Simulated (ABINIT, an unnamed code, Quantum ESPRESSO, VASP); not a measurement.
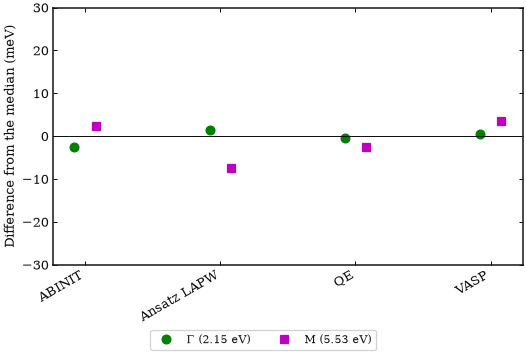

Direct gap at each named k point, for WN₂, space group P1 (No. 1), 3 atoms in the cell, atoms moved at random, drawn with an rms of 0.05 Å; a = 2.92 Å, b = 2.92 Å, c = 3.90 Å, α = 90.00°, β = 90.00°, γ = 120.00°. Four programs ran PBE (no spin polarisation, no spin-orbit coupling) on the same cell and 10×10×7 k mesh. The plot shows each result less the median of the plane-wave and all-electron runs, which the legend gives. In reduced coordinates of the cell that was run, M is (0.5, 0, 0). The cell is at 6 GPa in VASP. The smallest gap over all k points computed is less than these values: 1.19 eV in VASP, from the valence top at a point off the named ones to the conduction bottom at Γ.

What spread should one expect between these programs?

The plane-wave and all-electron programs (VASP, unnamed-code LAPW, Quantum ESPRESSO and ABINIT) agree within 12 meV at these points.

```csv
program,kind,valence electrons,Γ (eV),M (eV)
ABINIT,plane waves,24,2.149,5.536
unnamed-code LAPW,all-electron,–,2.153,5.526
Quantum ESPRESSO,plane waves,24,2.151,5.531
VASP,plane waves,24,2.152,5.537
```

Settings. JTH PAW PBE v2.0, 707 eV cutoff, Fermi-Dirac smearing of 0.05 eV (ABINIT). all-electron LAPW, Fermi-Dirac smearing of 0.05 eV (unnamed code). SSSP 1.3 efficiency PBE, 816 eV cutoff, Fermi-Dirac smearing of 0.05 eV (Quantum ESPRESSO 7.5). VASP PAW PBE potentials, release 64 (W_sv, N), 520 eV cutoff, Fermi-Dirac smearing of 0.05 eV (VASP 6.6.1).

Spin-orbit coupling is left out, which matters for W. LDA, GGA and most meta-GGA functionals understate gaps. The cell comes from a database of computed structures, and whether it is the stable form of this composition wasn't checked.

How long it took:

- VASP: on 1 core of an Intel Xeon Platinum 8375C (Ice Lake), started by `mpirun -np 1 vasp_std > vasp.out`.
- unnamed code: 182 s of wall time on 2 threads of an Intel Xeon Platinum 8375C (Ice Lake), started by `dft run input.yaml --threads 2 --pin off --max-ram 6144MiB --backend cpu --events-out ev --progress --plain --runs-dir out`.
- Quantum ESPRESSO: on 1 thread of an Arm Neoverse V1, started by `OMP_NUM_THREADS=1 pw.x -in pw.in > pw.out`.
- ABINIT: on 1 thread of an Intel Xeon Platinum 8488C (Sapphire Rapids), started by `abinit run.abi > log 2>&1`.

Time is that of a single run on a host shared with other jobs, which can slow it. A run may also have computed things that aren't shown. The unnamed code was a development build.
